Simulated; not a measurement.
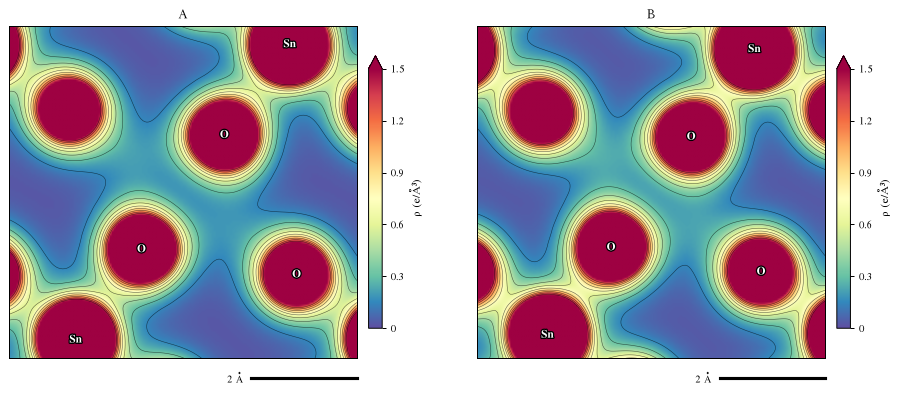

SnO$_{2}$. The valence charge density (pseudo) of two cells that differ in size, on the (010) plane of each (indices in the axes of the calculation cell), at one length scale and on one colour scale: A has 13.1 Å³ an atom and B 11.9.

Space group Imma; a cell that goes back to a database of computed crystals (as listed there, or changed since), not necessarily the ambient phase.

These are results of Kohn-Sham DFT of a periodic cell, PBEsol, built-in PAW, not measurements.

Core electrons are frozen (PAW), and the valence fields are smoothed inside the atomic spheres.

**What changes from the larger cell to the smaller?**

From the larger cell to the smaller, the shortest Sn–O contact goes from 2.12 to 2.05 Å, and the density at its midpoint from 0.59 to 0.68 e/Å³; the pressure goes from −12 to 6 GPa.

Of two timed runs behind this (PBEsol single point; inputs of 12 atoms), the shorter took 11 s of wall time and the longer 12 s, on 4 threads of Arm Neoverse V1. The hosts were shared, so the times are rough. The program was a development build.
